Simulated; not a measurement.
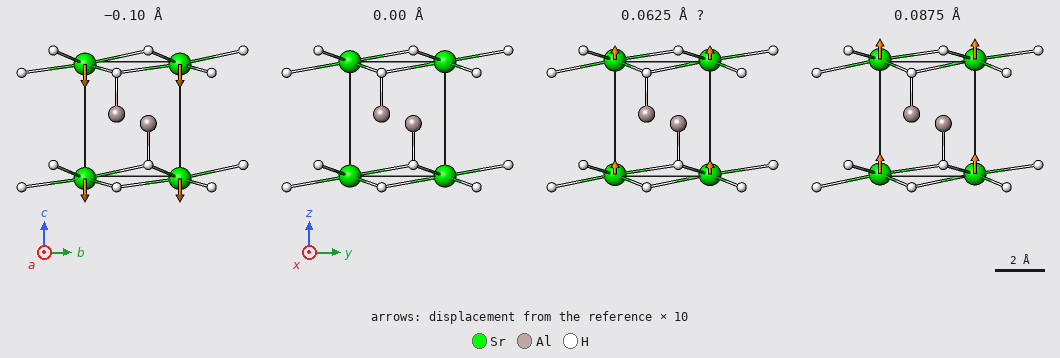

Crystalline SrAl$_{2}$H$_{2}$ (P-3m1): the whole Sr sublattice is shifted rigidly, along Cartesian [0 0 1], all else fixed. A ball-and-stick model of the cell of the calculation, seen along the a axis. Orange arrows: displacements from the reference.

All numbers below come from an electronic-structure code, DFT PBEsol, scalar-relativistic, plane waves, PAW. Set-up: plane-wave cutoff 420 eV; k-point mesh 12 × 12 × 10; occupations gaussian; smearing width 0.15 eV; no spin polarisation. Energies (free energies at the smearing named) are counted from the cell as listed in its source, which wasn't relaxed.

```tsv
displacement (Å)	ΔE (meV/cell)
−0.1000	11.3
−0.0500	2.8
0.0000	0.0
0.0125	0.2
0.0250	0.7
0.0375	1.6
0.0625	?
0.0750	6.3
0.0875	8.6
```

### Fill in the missing row.

A straight line between the two neighbours gives 4.7 meV/cell. A cubic through the four nearest rows (0.0250, 0.0375, 0.0750, 0.0875) gives, with Lagrange weights, (−0.2000)(0.7) + (0.5000)(1.6) + (1.0000)(6.3) + (−0.3000)(8.6) = 4.4 meV/cell. The calculation gives 4.4 meV/cell, so the cubic is right to the digits shown and the straight line 0.3 meV/cell too high, as the curve bends upwards here.

The whole profile:

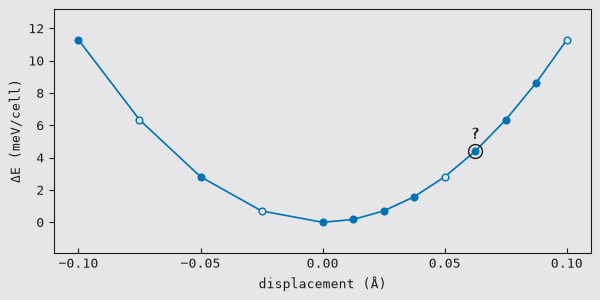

Time and hardware: 9 of the runs behind this (PBEsol single point; inputs of 5 atoms) took 16 to 33 s of wall time each (median 23 s), on one thread of Arm Neoverse V1. Launch command: `dft run input.yaml --threads 1 --pin off --max-ram 2560MiB --backend cpu --events-out ev --progress --plain --runs-dir out`. The hosts were shared, and the program was a development build.
